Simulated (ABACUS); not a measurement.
## Electronic-structure run of BeSe (part 2 of 2)

Continued. System: BeSe (F-43m, 2 atoms in the cell). Method: Kohn-Sham DFT of a periodic cell, LDA, PseudoDojo NC SR 0.4.1 LDA stringent, no spin polarisation (ABACUS 3.10.1); cutoff 1442.2 eV, 7×7×7 k-mesh, fermi-dirac of 0.05 eV. The structure derives from an entry of the Crystallography Open Database.

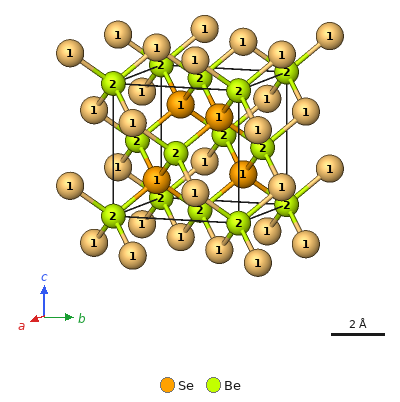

Figure 1. The input geometry (ball-and-stick view of the cell 4 times as large as that of the calculation, set on its symmetry axes, seen slightly off an axis; neighbours outside the cell are drawn fainter; atoms are numbered from 1 in the order of the input). An atom can appear more than once, as a periodic image.

### The program's output, continued
```
 Density error is 0.0369182206146
                          Error Threshold = 0.000131913128636
----------------------------------------------------------
     Energy           Rydberg                 eV
----------------------------------------------------------
 E_KohnSham     -711.0889499379      -9674.8615039916
 E_Harris       -709.9122134839      -9658.8511831729
 E_Fermi        0.6661449519         9.0633670397
----------------------------------------------------------

 PW ALGORITHM --------------- ION=   1  ELEC=   2--------------------------------

 Density error is 0.00243410219207
                          Error Threshold = 0.000131850787909
----------------------------------------------------------
     Energy           Rydberg                 eV
----------------------------------------------------------
 E_KohnSham     -711.0898815423      -9674.8741791204
 E_Harris       -710.7808017342      -9670.6689325932
 E_Fermi        0.6804219934         9.2576161550
----------------------------------------------------------

 PW ALGORITHM --------------- ION=   1  ELEC=   3--------------------------------

 Density error is 2.31985195069e-05
                          Error Threshold = 8.69322211452e-06
----------------------------------------------------------
     Energy           Rydberg                 eV
----------------------------------------------------------
 E_KohnSham     -711.0900619904      -9674.8766342421
 E_Harris       -711.0880544680      -9674.8493204991
 E_Fermi        0.7188113778         9.7799305254
----------------------------------------------------------

 PW ALGORITHM --------------- ION=   1  ELEC=   4--------------------------------

 Density error is 2.82982573281e-07
                          Error Threshold = 8.28518553819e-08
----------------------------------------------------------
     Energy           Rydberg                 eV
----------------------------------------------------------
 E_KohnSham     -711.0900641970      -9674.8766642656
 E_Harris       -711.0874240141      -9674.8407427337
 E_Fermi        0.7191358414         9.7843450793
----------------------------------------------------------

 PW ALGORITHM --------------- ION=   1  ELEC=   5--------------------------------

 Density error is 1.0579134106e-08
                          Error Threshold = 1.01065204743e-09
----------------------------------------------------------
     Energy           Rydberg                 eV
----------------------------------------------------------
 E_KohnSham     -711.0900642990      -9674.8766656528
 E_Harris       -711.0889725286      -9674.8618113548
 E_Fermi        0.7191982678         9.7851944342
----------------------------------------------------------

 PW ALGORITHM --------------- ION=   1  ELEC=   6--------------------------------

 Density error is 6.46689099829e-10
                          Error Threshold = 3.7782621807e-11
----------------------------------------------------------
     Energy           Rydberg                 eV
----------------------------------------------------------
 E_KohnSham     -711.0900643002      -9674.8766656694
 E_KS(sigma->0) -711.0900643002      -9674.8766656694
 E_Harris       -711.0907278443      -9674.8856936503
 E_band         -129.5015875340      -1761.9594905080
 E_one_elec     -629.2589758854      -8561.5075896863
 E_Hartree      287.0909432687       3906.0726726495
 E_xc           -69.5548922918       -946.3428589448
 E_Ewald        -299.3671393917      -4073.0988896878
 E_entropy(-TS) -0.0000000000        -0.0000000000
 E_descf        0.0000000000         0.0000000000
 E_exx          0.0000000000         0.0000000000
 E_Fermi        0.7192095108         9.7853474027
----------------------------------------------------------

 charge density convergence is achieved
 final etot is -9674.8766657 eV
 EFERMI = 9.7853474027 eV
The vacuum level is 10.863912486 eV

 STATE ENERGY(eV) AND OCCUPATIONS    NSPIN == 1
 1/20 kpoint (Cartesian) = 0.0000 0.0000 0.0000 (1008 pws)
       1       -197.691     0.00583090
       2       -137.745     0.00583090
       3       -137.745     0.00583090
       4       -137.745     0.00583090
       5       -89.5597     0.00583090
       6       -38.4801     0.00583090
       7       -38.4801     0.00583090
       8       -38.4801     0.00583090
       9       -38.4723     0.00583090
      10       -38.4723     0.00583090
      11       -5.70428     0.00583090
      12        8.42073     0.00583090
      13        8.42073     0.00583090
      14        8.42073     0.00583090
      15        12.9079    4.40378e-30
      16        13.3715    4.13713e-34
      17        13.3715    4.13713e-34
      18        13.3715    4.13713e-34
      19        20.5453        0.00000
      20        21.1897        0.00000
      21        21.1897        0.00000
      22        23.0099        0.00000
      23        23.0099        0.00000
      24        23.0099        0.00000

 2/20 kpoint (Cartesian) = -0.14286 0.14286 0.14286 (1013 pws)
       1       -197.691      0.0466472
       2       -137.745      0.0466472
       3       -137.745      0.0466472
       4       -137.745      0.0466472
       5       -89.5597      0.0466472
       6       -38.4800      0.0466472
       7       -38.4799      0.0466472
       8       -38.4799      0.0466472
       9       -38.4723      0.0466472
      10       -38.4723      0.0466472
      11       -5.49355      0.0466472
      12        6.72715      0.0466472
      13        8.13359      0.0466472
      14        8.13359      0.0466472
      15        13.0000    5.58082e-30
      16        13.8331    3.23652e-37
      17        13.8331    3.23652e-37
      18        15.0178    1.66137e-47
      19        19.9932        0.00000
      20        19.9932        0.00000
      21        20.6229        0.00000
      22        22.8009        0.00000
      23        25.3425        0.00000
      24        25.3425        0.00000

 3/20 kpoint (Cartesian) = -0.28571 0.28571 0.28571 (1020 pws)
       1       -197.691      0.0466472
       2       -137.745      0.0466472
       3       -137.745      0.0466472
       4       -137.745      0.0466472
       5       -89.5598      0.0466472
       6       -38.4796      0.0466472
       7       -38.4795      0.0466472
       8       -38.4795      0.0466472
       9       -38.4722      0.0466472
      10       -38.4722      0.0466472
      11       -4.93876      0.0466472
      12        4.27744      0.0466472
      13        7.63315      0.0466472
      14        7.63315      0.0466472
      15        12.9172    2.92424e-29
      16        14.3828    5.43866e-42
      17        14.3828    5.43866e-42
      18        17.4309    1.82046e-68
      19        20.0071        0.00000
      20        20.0071        0.00000
      21        20.4520        0.00000
      22        23.8168        0.00000
      23        28.8042        0.00000
      24        28.8042        0.00000

 4/20 kpoint (Cartesian) = -0.42857 0.42857 0.42857 (1034 pws)
       1       -197.691      0.0466472
       2       -137.745      0.0466472
       3       -137.745      0.0466472
       4       -137.745      0.0466472
       5       -89.5597      0.0466472
       6       -38.4794      0.0466472
       7       -38.4792      0.0466472
       8       -38.4792      0.0466472
       9       -38.4721      0.0466472
      10       -38.4721      0.0466472
      11       -4.36306      0.0466472
      12        2.65276      0.0466472
      13        7.31753      0.0466472
      14        7.31753      0.0466472
      15        12.8463    1.20810e-28
      16        14.3674    7.40004e-42
      17        14.3674    7.40004e-42
      18        18.2949    5.70337e-76
      19        21.5301        0.00000
      20        22.0423        0.00000
      21        22.0423        0.00000
      22        23.9512        0.00000
      23        26.0921        0.00000
      24        26.0921        0.00000

 5/20 kpoint (Cartesian) = 0.0000 0.0000 0.28571 (1014 pws)
       1       -197.691      0.0349854
       2       -137.745      0.0349854
       3       -137.745      0.0349854
       4       -137.745      0.0349854
       5       -89.5598      0.0349854
       6       -38.4802      0.0349854
       7       -38.4797      0.0349854
       8       -38.4797      0.0349854
       9       -38.4724      0.0349854
      10       -38.4721      0.0349854
      11       -5.42331      0.0349854
      12        7.00306      0.0349854
      13        7.60094      0.0349854
      14        7.60094      0.0349854
      15        12.7179    1.18140e-27
      16        14.5348    1.95471e-43
      17        14.6575    1.67880e-44
      18        14.6575    1.67880e-44
      19        18.2639    7.94492e-76
      20        21.5057        0.00000
      21        21.6324        0.00000
      22        23.8684        0.00000
      23        23.8684        0.00000
      24        25.1993        0.00000

 6/20 kpoint (Cartesian) = -0.42857 0.14286 0.14286 (1017 pws)
       1       -197.691       0.139942
       2       -137.745       0.139942
       3       -137.745       0.139942
       4       -137.745       0.139942
       5       -89.5597       0.139942
       6       -38.4800       0.139942
       7       -38.4793       0.139942
       8       -38.4793       0.139942
       9       -38.4725       0.139942
      10       -38.4720       0.139942
      11       -4.98016       0.139942
      12        5.03178       0.139942
      13        7.04295       0.139942
      14        7.18516       0.139942
      15        12.8484    3.47476e-28
      16        14.6802    4.26615e-44
      17        15.5506    1.17451e-51
      18        15.6358    2.13422e-52
      19        19.0605    3.82715e-82
      20        21.5926        0.00000
      21        21.8708        0.00000
      22        23.9696        0.00000
      23        26.5679        0.00000
      24        28.3052        0.00000

[... levels at 14 further k points ...]

------------------------------------------------------------------------------------------
 TOTAL-FORCE (eV/Angstrom)
------------------------------------------------------------------------------------------
                       Se1         0.0000000000         0.0000000000         0.0000000000
                       Be1         0.0000000000         0.0000000000         0.0000000000
------------------------------------------------------------------------------------------

----------------------------------------------------------------
 TOTAL-STRESS (KBAR)
----------------------------------------------------------------
         5.7592415065         0.0000000000         0.0000000000
         0.0000000000         5.7592415065         0.0000000000
         0.0000000000         0.0000000000         5.7592415065
----------------------------------------------------------------
 TOTAL-PRESSURE: 5.759242 KBAR

 --------------------------------------------
 !FINAL_ETOT_IS -9674.8766656693860568 eV
 --------------------------------------------
```

The run was set up as follows.

### The input
```
INPUT_PARAMETERS
suffix              BeSe
calculation         scf
basis_type          pw
pseudo_dir          ./
latname             fcc
symmetry            1
dft_functional      pz
ecutwfc             106
pseudo_rcut         7
nspin               1
nbands              24
ks_solver           dav
smearing_method     fd
smearing_sigma      0.00367493
scf_thr             1e-08
scf_nmax            100
mixing_type         broyden
mixing_beta         0.7
cal_force           1
cal_stress          1
out_chg             1
out_pot             2
out_elf             1
```

### File STRU
```
ATOMIC_SPECIES
Se 78.9710 Se.upf
Be 9.0122 Be.upf

LATTICE_CONSTANT
9.5809114519

ATOMIC_POSITIONS
Direct

Se
0.0
1
0.2500000000 0.2500000000 0.2500000000 1 1 1

Be
0.0
1
0.0000000000 0.0000000000 0.0000000000 1 1 1
```

### File KPT
```
K_POINTS
0
Gamma
7 7 7 0 0 0
```

Run as:
```bash
OMP_NUM_THREADS=1 mpirun -np 4 abacus > log
```

### Summary

- outcome: converged
- space group (tolerance 0.01 Å): F-43m (216)
- electrons treated: 28
- free energy: −9674.8767 eV
- Fermi energy: 9.785 eV
- gap on the k-point mesh: 2.52 eV
- pressure: 0.58 GPa
- largest force (length of the vector): under 0.001 eV/Å
- hardware: 4 threads of Intel Xeon @ 2.50GHz (Skylake/Cascade Lake), 32 GiB of memory available, shared host
